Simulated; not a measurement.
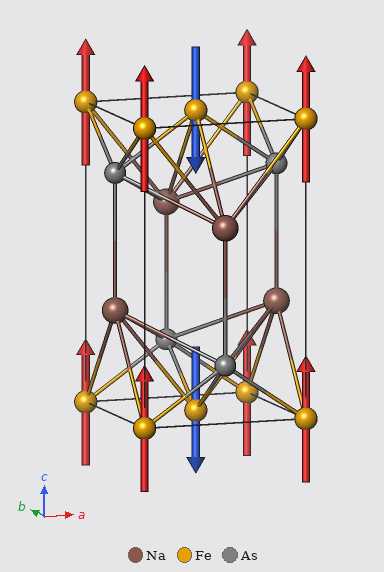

Structure drawing (ball-and-stick), viewed slightly off an axis. The parallelepiped is the simulation cell. Arrows are the site magnetic moments above 0.25 μB (those induced on non-metal atoms are left out); longer means larger, and red and blue are up and down (without spin-orbit coupling the axis itself is arbitrary).

This is the state reached for NaFeAs. Computational set-up: DFT PBE, scalar-relativistic, plane waves, PAW, E_cut = 420 eV, an 8×8×4 sampling of the Brillouin zone, Gaussian smearing of 0.05 eV, collinear spins.

**Characterise the magnetic order.**

Antiferromagnetic (within this cell). Site moments: 1 Fe +1.8 μB and 1 Fe −1.8 μB. The net spin moment of the whole cell is 0.0 μB.

It goes back to a structure listed in the Materials Project. Earlier steps of the study, as a rule a relaxation of our own, may have changed the cell and positions, so they can lie some per cent off the listed ones. An electronic-structure calculation with the program was run on it.

The run behind this (6 atoms in its input, 2 SCF iterations) took 1.7 min (wall time) on 4 threads of Arm Neoverse V2, with a peak memory of 1.3 GiB. The host was shared with other jobs. The program was a development build.
